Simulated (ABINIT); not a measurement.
# BaZrO3 (Pm-3m) in ABINIT: a series of runs

Runs on BaZrO3. Level: PBE. Tasks: single point, relaxation of cell and atoms.

All numbers are computed with ABINIT 10.8.3 (patched build); they aren't measurements. Logs are shortened: lines on timing, memory, paths and dates and some standing lists are left out, and cuts for length are marked. The log counts tension as positive stress, the text compression.

## (1) The crystal as given

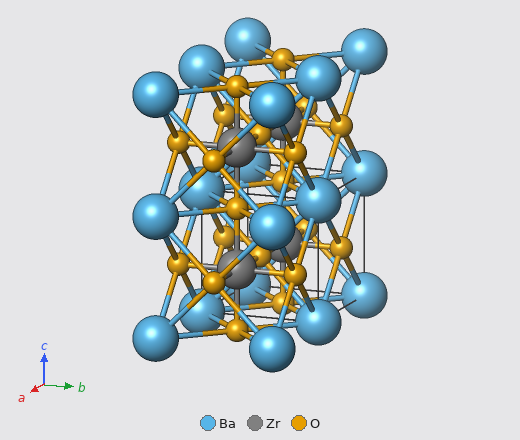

The structure, seen slightly off an axis (barium blue, zirconium grey, oxygen amber).

## (2) Single point, PBE

run.abi

```
# Pseudopotentials
pp_dirpath "./"
pseudos "Ba.upf, Zr.upf, O.upf"

# Structure
acell 3*1.0
rprim
     7.9204846952     0.0000000000     0.0000000000
     0.0000000000     7.9204846952     0.0000000000
     0.0000000000     0.0000000000     7.9204846952
ntypat 3
znucl 56 40 8
natom 5
typat 1 2 3 3 3
xred
     0.0000000000     0.0000000000     0.0000000000
     0.5000000000     0.5000000000     0.5000000000
     0.5000000000     0.5000000000     0.0000000000
     0.5000000000     0.0000000000     0.5000000000
     0.0000000000     0.5000000000     0.5000000000

# Plane-wave basis
ecut 35.0

# k points
kptopt 1
ngkpt 4 4 4
nshiftk 1
shiftk 0.0 0.0 0.0

# Exchange and correlation
ixc 11

# Bands and occupations
nband 24
occopt 3
tsmear 0.00183747

# SCF cycle
nstep 100
tolvrs 1.0e-10

# Output
iomode 3
prtwf 0
prtden 0
prteig 0
prtebands 0
enunit 1
prtvol 2
```

Potentials or basis: PseudoDojo NC SR PBE v0.4.1 standard.

On the command line:

```
mpirun --bind-to none -np 4 abinit run.abi > log 2>&1
```

run.abo:

```text
.Version 10.8.3 of ABINIT
 Symmetries : space group Pm -3 m (#221); Bravais cP (primitive cubic)
================================================================================
 Values of the parameters that define the memory need of the present run
     intxc =       0    ionmov =       0      iscf =       7    lmnmax =       6
     lnmax =       6     mgfft =      45  mpssoang =       3    mqgrid =    3001
     natom =       5  nloc_mem =       1    nspden =       1   nspinor =       1
    nsppol =       1      nsym =      48    n1xccc =    2501    ntypat =       3
    occopt =       3   xclevel =       2
       mpw =        4943          nfft =       91125          nkpt =          10
================================================================================
================================================================================

--------------------------------------------------------------------------------
------------- Echo of variables that govern the present computation ------------
--------------------------------------------------------------------------------
 -outvars: echo values of preprocessed input variables --------
            acell      1.0000000000E+00  1.0000000000E+00  1.0000000000E+00 Bohr
              amu      1.37327000E+02  9.12240000E+01  1.59994000E+01
             ecut      3.50000000E+01 Hartree
           enunit           1
              ixc          11
         kptrlatt        4    0    0      0    4    0      0    0    4
          kptrlen      3.16819388E+01
            natom           5
            nband          24
            ngfft          45      45      45
             nkpt          10
            nstep         100
             nsym          48
           ntypat           3
           occopt           3
           prtden           0
        prtebands           0
           prteig           0
           prtvol           2
            prtwf           0
            rprim      7.9204846952E+00  0.0000000000E+00  0.0000000000E+00
                       0.0000000000E+00  7.9204846952E+00  0.0000000000E+00
                       0.0000000000E+00  0.0000000000E+00  7.9204846952E+00
          spgroup         221
           tolvrs      1.00000000E-10
           tsmear      1.83747000E-03 Hartree
            typat      1  2  3  3  3
           xangst      0.0000000000E+00  0.0000000000E+00  0.0000000000E+00
                       2.0956699986E+00  2.0956699986E+00  2.0956699986E+00
                       2.0956699986E+00  2.0956699986E+00  0.0000000000E+00
                       2.0956699986E+00  0.0000000000E+00  2.0956699986E+00
                       0.0000000000E+00  2.0956699986E+00  2.0956699986E+00
            xcart      0.0000000000E+00  0.0000000000E+00  0.0000000000E+00
                       3.9602423476E+00  3.9602423476E+00  3.9602423476E+00
                       3.9602423476E+00  3.9602423476E+00  0.0000000000E+00
                       3.9602423476E+00  0.0000000000E+00  3.9602423476E+00
                       0.0000000000E+00  3.9602423476E+00  3.9602423476E+00
             xred      0.0000000000E+00  0.0000000000E+00  0.0000000000E+00
                       5.0000000000E-01  5.0000000000E-01  5.0000000000E-01
                       5.0000000000E-01  5.0000000000E-01  0.0000000000E+00
                       5.0000000000E-01  0.0000000000E+00  5.0000000000E-01
                       0.0000000000E+00  5.0000000000E-01  5.0000000000E-01
            znucl       56.00000   40.00000    8.00000

================================================================================

 chkinp: Checking input parameters for consistency.

================================================================================
== DATASET  1 ==================================================================

--- !DatasetInfo
iteration_state: {dtset: 1, }
dimensions: {natom: 5, nkpt: 10, mband: 24, nsppol: 1, nspinor: 1, nspden: 1, mpw: 4943, }
cutoff_energies: {ecut:  35.0, pawecutdg:  -1.0, }
electrons: {nelect:   4.00000000E+01, charge:   0.00000000E+00, occopt:   3.00000000E+00, tsmear:   1.83747000E-03, }
meta: {optdriver: 0, ionmov: 0, optcell: 0, iscf: 7, paral_kgb: 0, }
[... 157 lines left out ...]
    3       0.000000000000      0.000000000000      0.000000000000
    4       0.000000000000      0.000000000000      0.000000000000
    5       0.000000000000      0.000000000000      0.000000000000

 cartesian coordinates (angstrom) at end:
    1      0.00000000000000     0.00000000000000     0.00000000000000
    2      2.09566999858119     2.09566999858119     2.09566999858119
    3      2.09566999858119     2.09566999858119     0.00000000000000
    4      2.09566999858119     0.00000000000000     2.09566999858119
    5      0.00000000000000     2.09566999858119     2.09566999858119

 cartesian forces (hartree/bohr) at end:
    1     -0.00000000000000    -0.00000000000000    -0.00000000000000
    2     -0.00000000000000    -0.00000000000000    -0.00000000000000
    3     -0.00000000000000    -0.00000000000000    -0.00000000000000
    4     -0.00000000000000    -0.00000000000000    -0.00000000000000
    5     -0.00000000000000    -0.00000000000000    -0.00000000000000
 frms,max,avg= 0.0000000E+00 0.0000000E+00   0.000E+00  0.000E+00  0.000E+00 h/b

 cartesian forces (eV/Angstrom) at end:
    1     -0.00000000000000    -0.00000000000000    -0.00000000000000
    2     -0.00000000000000    -0.00000000000000    -0.00000000000000
    3     -0.00000000000000    -0.00000000000000    -0.00000000000000
    4     -0.00000000000000    -0.00000000000000    -0.00000000000000
    5     -0.00000000000000    -0.00000000000000    -0.00000000000000
 frms,max,avg= 0.0000000E+00 0.0000000E+00   0.000E+00  0.000E+00  0.000E+00 e/A
 length scales=  1.000000000000  1.000000000000  1.000000000000 bohr
              =  0.529177210544  0.529177210544  0.529177210544 angstroms
 Fermi (or HOMO) energy (eV) =   8.05699   Average Vxc (eV)= -10.99189
 Eigenvalues (   eV  ) for nkpt=  10  k points:
 kpt#   1, nband= 24, wtk=  0.01563, kpt=  0.0000  0.0000  0.0000 (reduced coord)
 -40.59252  -18.86011  -18.75746  -18.75746  -18.75746   -9.88024   -9.59921   -9.59921
  -3.98204   -3.98204   -3.98204    4.98124    4.98124    4.98124    5.43975    5.43975
   5.43975    6.21278    6.21278    6.21278    9.63710    9.63710    9.63710   11.13236
 kpt#   2, nband= 24, wtk=  0.09375, kpt=  0.2500  0.0000  0.0000 (reduced coord)
 -40.59089  -19.02146  -18.75401  -18.75401  -18.68960   -9.93570   -9.58782   -9.17852
  -3.94767   -3.94767   -3.88044    3.98199    4.78829    4.78829    4.99609    4.99609
   5.07735    5.16476    6.06507    6.06507    9.82842   10.83130   10.83130   11.99996
 kpt#   3, nband= 24, wtk=  0.04688, kpt=  0.5000  0.0000  0.0000 (reduced coord)
 -40.58925  -19.14696  -18.75055  -18.75055  -18.65113  -10.05298   -9.57636   -8.64620
  -3.91269   -3.91269   -3.78041    2.78290    4.53565    4.53565    4.66015    4.70070
   4.70070    4.77111    5.98158    5.98158   10.05777   12.13718   12.13749   12.95218
 kpt#   4, nband= 24, wtk=  0.18750, kpt=  0.2500  0.2500  0.0000 (reduced coord)
 -40.58926  -19.01103  -18.87985  -18.75070  -18.67395   -9.82238   -9.25104   -9.20035
  -4.02891   -3.90144   -3.84255    3.71649    3.95772    4.06270    4.57950    4.62025
   5.04315    5.45276    5.85933    5.90889   10.92973   10.97919   11.27198   12.92356
 kpt#   5, nband= 24, wtk=  0.18750, kpt=  0.5000  0.2500  0.0000 (reduced coord)
[... 8 lines left out ...]
 -40.58764  -18.98164  -18.87574  -18.87574  -18.68154   -9.44550   -9.17020   -9.17020
  -4.11485   -4.11485   -3.77497    3.44761    3.94737    3.94737    4.19337    4.19337
   4.38973    5.72320    5.72320    5.90387   11.42624   11.42624   11.71833   13.48763
 kpt#   8, nband= 24, wtk=  0.18750, kpt=  0.5000  0.2500  0.2500 (reduced coord)
 -40.58601  -19.04202  -18.87429  -18.87163  -18.71908   -9.39944   -9.13923   -8.71766
  -4.20184   -4.09809   -3.93697    2.74510    3.35707    3.91813    3.93676    3.98939
   4.44466    5.60806    5.87769    5.99707   11.71158   12.33269   12.51303   13.72116
 kpt#   9, nband= 24, wtk=  0.09375, kpt=  0.5000  0.5000  0.2500 (reduced coord)
 -40.58440  -18.99173  -18.99173  -18.86894  -18.74939   -9.21881   -8.72533   -8.72533
  -4.26532   -4.26532   -4.15359    2.69399    2.81509    3.31806    3.97869    3.97869
   4.10547    5.94057    5.94057    6.38977   12.44203   12.44203   12.75453   13.21777
 kpt#  10, nband= 24, wtk=  0.01563, kpt=  0.5000  0.5000  0.5000 (reduced coord)
 -40.58279  -18.98694  -18.98694  -18.98694  -18.73140   -8.66673   -8.66673   -8.66673
  -4.46876   -4.46876   -4.46876    2.70164    2.70164    2.94886    3.90699    3.90699
   3.90699    6.42271    6.42271    6.42271   12.45966   12.45967   12.45969   13.42306
 Total charge density [el/Bohr^3]
)     Maximum=    9.4209E-01  at reduced coord.    0.5111    0.5111    0.9333
)Next maximum=    9.4209E-01  at reduced coord.    0.4889    0.5111    0.9333
)     Minimum=    4.0463E-04  at reduced coord.    0.0000    0.0000    0.0000
)Next minimum=    1.4075E-03  at reduced coord.    0.0222    0.0000    0.0000
   Integrated=    4.0000E+01

--- !EnergyTerms
iteration_state     : {dtset: 1, }
comment             : Components of total free energy in Hartree
kinetic             :  5.41863236184974E+01
hartree             :  2.48106627422209E+01
xc                  : -2.94073148254446E+01
Ewald energy        : -9.89944784842417E+01
psp_core            :  5.16310210762880E+00
local_psp           : -8.55941111572844E+01
non_local_psp       :  1.15252548790394E+00
internal            : -1.28683290510720E+02
'-kT*entropy'       :  3.13318366511768E-15
total_energy        : -1.28683290510720E+02
total_energy_eV     : -3.50165072149097E+03
band_energy         : -8.38837265632279E+00
...

 Cartesian components of stress tensor (hartree/bohr^3)
  sigma(1 1)= -1.07968153E-04  sigma(3 2)=  0.00000000E+00
  sigma(2 2)= -1.07968153E-04  sigma(3 1)=  0.00000000E+00
  sigma(3 3)= -1.07968153E-04  sigma(2 1)=  0.00000000E+00

-Cartesian components of stress tensor (GPa)         [Pressure=  3.1765E+00 GPa]
- sigma(1 1)= -3.17653273E+00  sigma(3 2)=  0.00000000E+00
- sigma(2 2)= -3.17653273E+00  sigma(3 1)=  0.00000000E+00
- sigma(3 3)= -3.17653273E+00  sigma(2 1)=  0.00000000E+00

== END DATASET(S) ==============================================================
================================================================================

 -outvars: echo values of variables after computation  --------
            acell      1.0000000000E+00  1.0000000000E+00  1.0000000000E+00 Bohr
           etotal     -1.2868329051E+02
            fcart     -0.0000000000E+00 -0.0000000000E+00 -0.0000000000E+00
                      -0.0000000000E+00 -0.0000000000E+00 -0.0000000000E+00
                      -0.0000000000E+00 -0.0000000000E+00 -0.0000000000E+00
                      -0.0000000000E+00 -0.0000000000E+00 -0.0000000000E+00
                      -0.0000000000E+00 -0.0000000000E+00 -0.0000000000E+00
            rprim      7.9204846952E+00  0.0000000000E+00  0.0000000000E+00
                       0.0000000000E+00  7.9204846952E+00  0.0000000000E+00
                       0.0000000000E+00  0.0000000000E+00  7.9204846952E+00
           strten     -1.0796815290E-04 -1.0796815290E-04 -1.0796815290E-04
                       0.0000000000E+00  0.0000000000E+00  0.0000000000E+00
           xangst      0.0000000000E+00  0.0000000000E+00  0.0000000000E+00
                       2.0956699986E+00  2.0956699986E+00  2.0956699986E+00
                       2.0956699986E+00  2.0956699986E+00  0.0000000000E+00
                       2.0956699986E+00  0.0000000000E+00  2.0956699986E+00
                       0.0000000000E+00  2.0956699986E+00  2.0956699986E+00
             xred      0.0000000000E+00  0.0000000000E+00  0.0000000000E+00
                       5.0000000000E-01  5.0000000000E-01  5.0000000000E-01
                       5.0000000000E-01  5.0000000000E-01  0.0000000000E+00
                       5.0000000000E-01  0.0000000000E+00  5.0000000000E-01
                       0.0000000000E+00  5.0000000000E-01  5.0000000000E-01
 Calculation completed.
```

Run time: 16 s. Hardware: 4 MPI ranks of Arm Neoverse V2, shared host; peak memory 0.32 GiB.

Results:

* Free energy: -3501.6507 eV
* Band gap on the k mesh: 3.21 eV, indirect (least direct gap 3.42 eV)
* Valence electrons inside the program's atomic spheres: Ba 5.28; Zr 8.31; O 6.24

Caveat: the cutoff is too short for stress, so the log's stress isn't used; this set's barium file shifts pressures by 1 GPa against other sets; this release of the barium file is off; spin-orbit coupling is left out, which moves the levels of the heavy elements.

## (3) Relaxation of cell and atoms, PBE

run.abi

```
pp_dirpath "./"
pseudos "Ba.upf, Zr.upf, O.upf"

acell 3*1.0 Angstrom
rprim
     4.1913400000     0.0000000000     0.0000000000
     0.0000000000     4.1913400000     0.0000000000
     0.0000000000     0.0000000000     4.1913400000
ntypat 3
znucl 56 40 8
natom 5
typat 1 2 3 3 3
chkprim 0
chksymtnons 0
tolsym 1.0e-6
xred
            0.0            0.0            0.0
            1/2            1/2            1/2
            1/2            1/2            0.0
            1/2            0.0            1/2
            0.0            1/2            1/2

ecut 42.0
ecutsm 0.5

kptopt 1
ngkpt 4 4 4
nshiftk 1
shiftk 0.0 0.0 0.0

ixc 11

nband 24
occopt 3
tsmear 0.00183747

nstep 80
tolvrs 1.0e-12

iomode 3
prteig 0
prtebands 0
prtwf 0
prtden 0

ionmov 2
optcell 2
ntime 50
tolmxf 2.0e-5
dilatmx 1.08
```

Potentials or basis: PseudoDojo NC SR PBE v0.4.1 standard.

On the command line:

```
mpirun --bind-to none -np 4 abinit run.abi > log 2>&1
```

It took 82 s on 4 MPI ranks of Arm Neoverse V2, shared host; peak memory 0.4 GiB.

Results (log left out):

```
Free energy                : -3501.7205 eV
Relaxed volume             : 15.13 Å³/atom
Relaxed cell               : a = 4.229 Å, b = 4.229 Å, c = 4.229 Å, α = 90.00°, β = 90.00°, γ = 90.00°
Space group after relaxing : Pm-3m (No. 221)
Energy gained by relaxing  : 5.2 meV/atom
Ionic steps                : 4
Pressure after relaxing    : 0.0 GPa
Band gap on the k mesh     : 3.15 eV, indirect (least direct gap 3.39 eV)
```

The path:
```csv
step,energy change (eV),largest force (eV/Å),pressure (GPa),volume (Å³)
1,0.0000,0.0000,4.25,73.63
2,-0.0191,0.0000,2.13,74.59
3,-0.0259,0.0000,0.07,75.59
4,-0.0259,0.0000,0.00,75.63
```

Final structure:
```yaml
crystal:
  lattice:
    - [4.22892, 0.00000, 0.00000]
    - [0.00000, 4.22892, 0.00000]
    - [0.00000, 0.00000, 4.22892]
  atoms:
    - { symbol: Ba, position: [0.00000, 0.00000, 0.00000] }
    - { symbol: Zr, position: [0.50000, 0.50000, 0.50000] }
    - { symbol: O, position: [0.50000, 0.50000, 0.00000] }
    - { symbol: O, position: [0.50000, 0.00000, 0.50000] }
    - { symbol: O, position: [0.00000, 0.50000, 0.50000] }
```

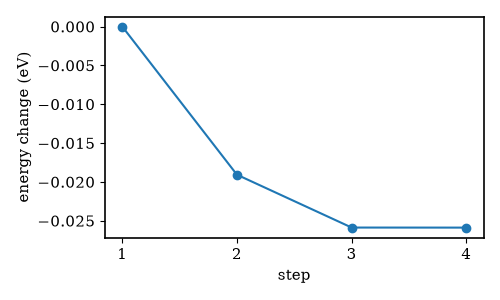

Energy along the run.

Caveat: this set's barium file shifts pressures by 1 GPa against other sets; this release of the barium file is off; spin-orbit coupling is left out, which moves the levels of the heavy elements. A k mesh can miss the band edges.
